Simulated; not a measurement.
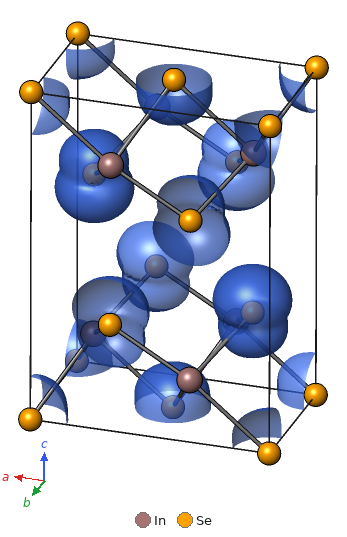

Figure. In$_{2}$Se$_{3}$. Where the hole sits when 0.5 electron is taken from the 5-atom cell of the calculation (uniform compensating background, atoms fixed); the change of density for each carrier, counted positive where the carrier is: blue surfaces at +0.015, none at −0.015 1/Å³, in the conventional cell seen at an oblique angle (the regions close to the nuclei are left out). Cores are masked to 0.9 Å (In) and 0.8 Å (Se).

Space group P-1. The cell comes from a database of computed structures, not from a measurement.

These are results of an electronic-structure code, DFT PBE, scalar-relativistic, plane waves, PAW, not measurements.

In a PAW calculation such maps are meaningful between the atoms, not at the nuclei.

Where does the doped charge go?

Summed over atomic cells sized by the Bader volumes, the hole divides as Se about 85 % and In about 15 %; the most favoured element is Se, which fills 75 % of the volume.
- Over the whole cell, outside the cores, it is densest at the edge of the masked core of Se.
- The counter-flow of charge adds up to under 0.1 e for each carrier.
- These are shares of the net change, screening included; the states that take the carrier can be more concentrated.
- This is very heavy doping, far beyond the dilute limit.

Run times: 60 s (hole) and 62 s (base cell), on 2 threads of Arm Neoverse V1, on a shared host.
